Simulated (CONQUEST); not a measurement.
# Energy of TaC along an even scaling of the cell

System: TaC (4 atoms in the cell).
Method: Kohn-Sham DFT of a periodic cell, PBEsol, PseudoDojo NC PBEsol, no spin polarisation (CONQUEST 1.3).

The 7 runs differ only in the geometry, by an even scaling of the cell at fixed fractional positions. The structure derives from an entry of the Crystallography Open Database.

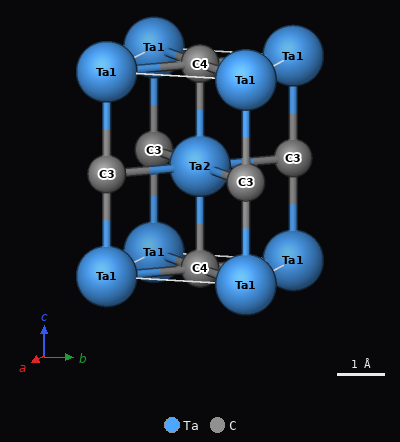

Figure 1. The structure of run 4 (ball-and-stick view of the cell of the calculation, seen slightly off an axis; atoms are numbered from 1 in the order of the input). An atom can appear more than once, as a periodic image.

## Input of run 4
```
IO.Title TaC
IO.Coordinates coords.dat
IO.FractionalAtomicCoords T
IO.Iprint 2
IO.Iprint_init 1
General.NumberOfSpecies 2
General.PseudopotentialType hamann
AtomMove.TypeOfRun static
AtomMove.FullStress T
Grid.PointsAlongX 32
Grid.PointsAlongY 32
Grid.PointsAlongZ 48
DM.SolutionMethod diagon
Diag.MPMesh T
Diag.GammaCentred T
Diag.MPMeshX 8
Diag.MPMeshY 8
Diag.MPMeshZ 6
Diag.kT 0.00183747
minE.SCTolerance 1e-6
SC.MaxIters 100
IO.AtomChargeOutput T
%block ChemicalSpeciesLabel
1 180.950 Ta
2 12.010 C
%endblock
```

Command:
```bash
OMP_NUM_THREADS=1 Conquest
```

Lattice vectors (Å) and fractional positions of run 4:
```
   3.143797    0.000000    0.000000
   0.000000    3.143797    0.000000
   0.000000    0.000000    4.446000
Ta  0.000000  0.000000  0.000000
Ta  0.500000  0.500000  0.500000
C   0.000000  0.000000  0.500000
C   0.500000  0.500000  0.000000
```

Run 2 has the same physical settings and fractional positions; its lattice vectors (Å) are:
```
   3.101308    0.000000    0.000000
   0.000000    3.101308    0.000000
   0.000000    0.000000    4.385912
```

## Results, with one run withheld

| run | volume per atom (Å³) | free energy per atom, from the lowest run given (meV) | pressure (GPa) |
| --- | --- | --- | --- |
| 1 | 10.326 | 54.17 | 26.49 |
| 2 | 10.546 | ? | ? |
| 3 | 10.766 | 6.77 | 9.13 |
| 4 | 10.985 | 0.00 | 0.88 |
| 5 | 11.205 | 3.28 | −5.39 |
| 6 | 11.425 | 14.40 | −11.00 |
| 7 | 11.645 | 33.36 | −16.48 |

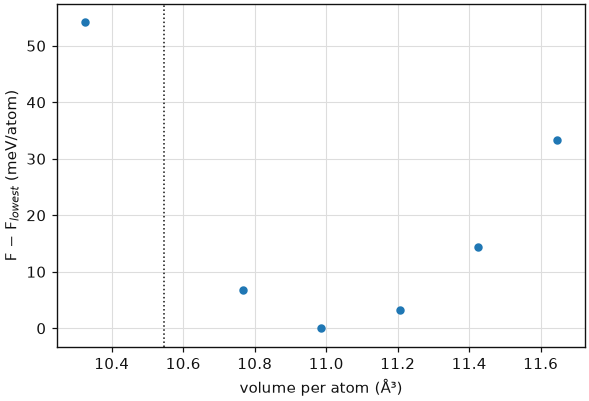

Figure 2. Free energy per atom of the runs given; the dotted line marks run 2.

What should run 2 give?

A cubic polynomial in V^(−2/3) (the Birch–Murnaghan form), fitted to the 6 runs given, misses them by at most 0.18 meV per atom. With x = V^(−2/3) − 0.20164 Å⁻², it reads F = 0.041345 − 337.96 x + 6.4825e+05 x² + 2.3433e+06 x³ (meV per atom). At run 2 it gives 24.24 meV per atom, and the run itself gives 24.47. The slope of the fit gives a pressure −dF/dV of 17.08 GPa there, and the run prints 16.92 GPa. The two needn't agree exactly: the fit is approximate, and the printed stress carries an error of its own. The fit has its minimum at 11.023 Å³ per atom, where V d²F/dV² gives 342 GPa: the bulk modulus at this level, since symmetry fixes the shape and the positions.

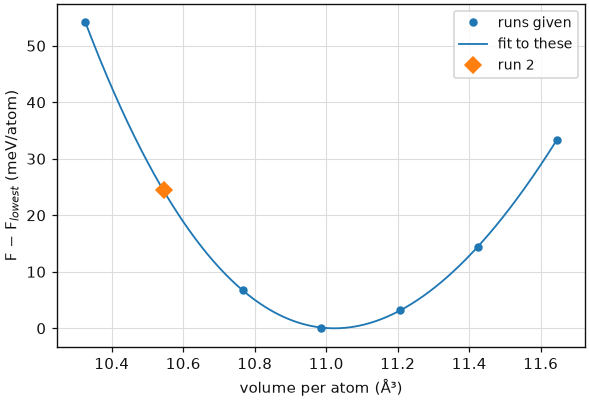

Figure 3. The fit and the withheld run.

## Some lines of the output (run 2)
```
[...]
          DFT Total Energy                 :      -142.231969973973548 Ha
          Free Energy (E-TS)               :      -142.232529204519096 Ha
          DFT Total Energy                 :      -142.231817714344203 Ha
          Free Energy (E-TS)               :      -142.232386324990415 Ha
          DFT Total Energy                 :      -142.232015266392381 Ha
          Free Energy (E-TS)               :      -142.232380511581198 Ha
          DFT Total Energy                 :      -142.232020464599259 Ha
          Free Energy (E-TS)               :      -142.232380199690397 Ha
          DFT Total Energy                 :      -142.232020389434467 Ha
          Free Energy (E-TS)               :      -142.232380401759627 Ha
          DFT Total Energy                 :      -142.232020602497045 Ha
      | Free Energy as E-TS      =      -142.232380401759627 Ha
      |* DFT total energy        =      -142.232020602497045 Ha
    force: Average pressure:     16.92051009 GPa
```

Notes: Spin–orbit coupling is left out, which matters for Ta. With a small basis of atomic orbitals these values can differ much from converged plane-wave results.

Time and hardware: 7 timed runs behind this (PBEsol equation of state) took 1.9 to 2.6 min of wall time each (median 2.5 min), on one thread of Intel Xeon 6975P-C (Granite Rapids). The hosts were shared with other jobs.
